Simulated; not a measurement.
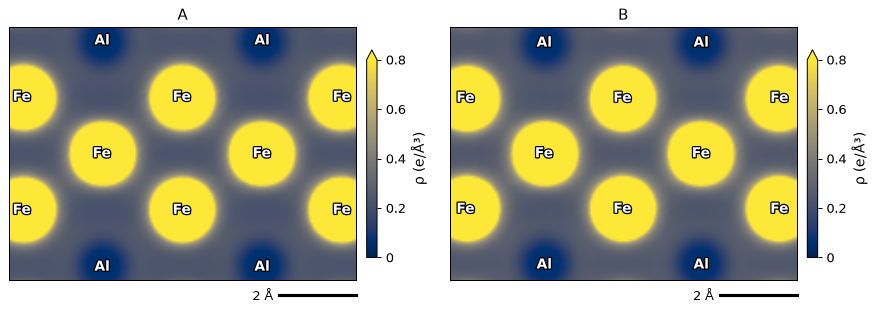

AlFe3. The valence pseudo-density of two cells that differ in size, on the (011̄) plane of each (indices in the axes of the calculation cell), at one length scale and on one colour scale; one has 12.1 and the other 12.8 Å³ an atom.

Level of theory: DFT r2SCAN, scalar-relativistic, plane waves, PAW.

Question: Which panel shows the smaller cell, and what does the compression change?

Answer: Panel B is the smaller cell, by 6 % in volume. From the larger cell to the smaller, the shortest Fe–Fe contact goes from 2.55 to 2.50 Å, and the density at its midpoint from 0.31 to 0.34 e/Å³; Al–Fe goes from 2.55 to 2.50 Å, and the density at its midpoint from 0.27 to 0.29 e/Å³; the pressure goes from −7 to 0.0 GPa; the largest moment (Fe) goes from 2.8 to 2.6 μB.

Wall time of the runs with 4 atoms in the input: r2SCAN single point, 70 s; r2SCAN cell relaxation, 3 min. They ran on one thread of Arm Neoverse V2. Each time covers all that its run computed. The hosts were shared with other jobs. The program was a development build.
